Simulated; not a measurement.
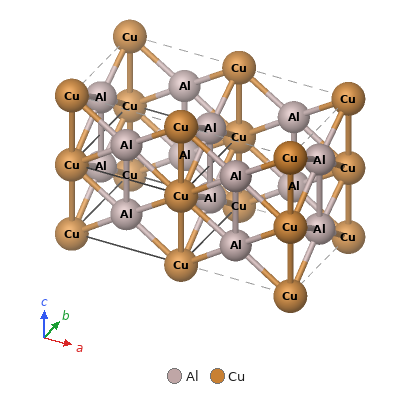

Shown here is a ball-and-stick view of the crystal, taken from a general direction. 2×1×2 cells are drawn; the solid outline is the conventional unit cell.

Al₂Cu, space group Pmm2 (No. 25), a = 4.11 Å, b = 4.13 Å, c = 2.73 Å, α = 90.00°, β = 90.00°, γ = 90.00°.

Theory: DFT PBEsol, scalar-relativistic, plane waves, PAW. Numerical settings: a plane-wave cutoff of 420 eV, a 10×10×14 grid in reciprocal space, Gaussian smearing of 0.1 eV, no spin polarisation.

Is the electronic structure metallic or gapped?

No gap: in this calculation bands cross the Fermi level.

How far is the cell from zero pressure?

The computed pressure is 3.3 GPa (compressed: it would expand). The stress isn't hydrostatic: its largest component is 6.1 GPa in size.

The cell started as a structure listed in the Materials Project. The cell was then strained or its atoms displaced on purpose. It was run through an electronic-structure code as a DFT input.

Time and hardware: the PBEsol single point behind this (3 atoms in its input) took 60 s (wall time) on one thread (processor not recorded). The command was `dft run input.yaml --threads 1 --pin off --max-ram 1331MiB --backend cpu --events-out ev --progress --plain --runs-dir out`. The program was a development build.
